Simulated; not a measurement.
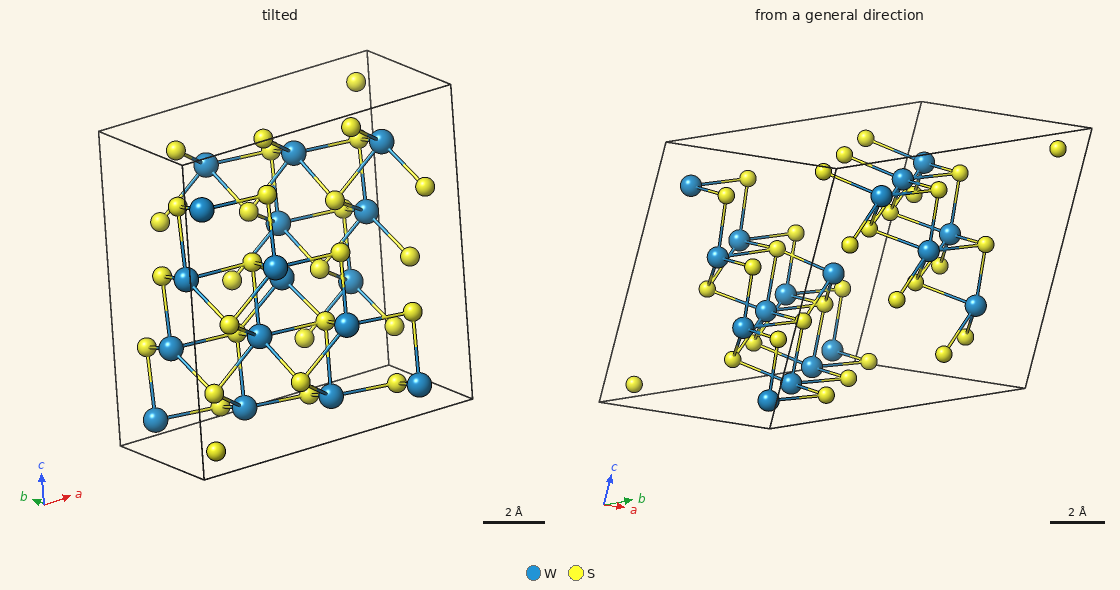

A ball-and-stick rendering, viewed slightly off an axis and from a general direction. Atoms at the boundary of the supercell (the box) are drawn once for each face, edge or corner they touch. The host is WS₂, in a cell of 48 sites, and the cell carries a charge of +1.

Q: Spot the defect.

A: An interstitial tungsten atom. It is bonded to three S in a trigonal pyramidal arrangement at about 2.4 Å. Some metal-metal contacts may not be counted.

Method used: unnamed code, DFT PBE, scalar-relativistic, plane waves, PAW. It ran with plane-wave cutoff 420 eV, k-points on a 2×2×2 grid, Gaussian smearing of 0.01 eV, collinear spins.

Q: Is the defect magnetic?

A: Yes, a net moment of 1.0 μB per cell in this solution.

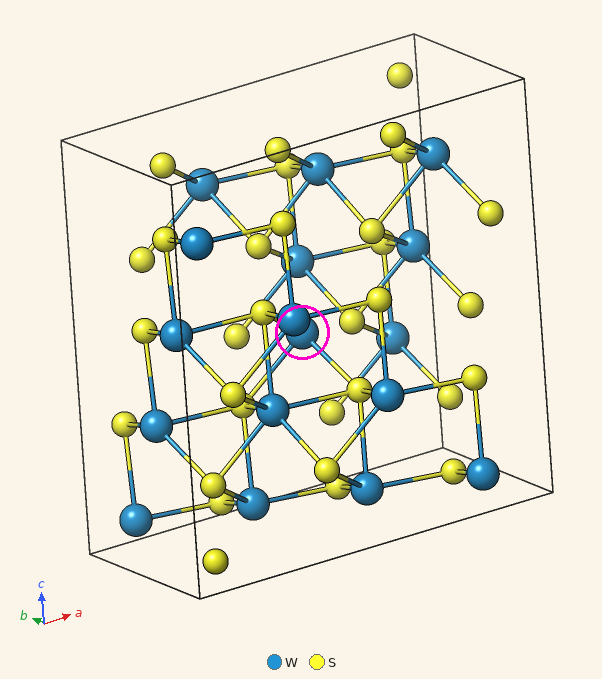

The same cell with a ring at the defect's site.

The atoms were relaxed in the host's cell with DFT PBE, scalar-relativistic, plane waves, PAW.

The PBE relaxation behind this (49 atoms in its input) took 4.6 min of wall time on 4 threads of AMD EPYC 9R45 (Zen 5), with a peak memory of 5.3 GiB. The machine was shared, so the time is rough. The program was a development build.
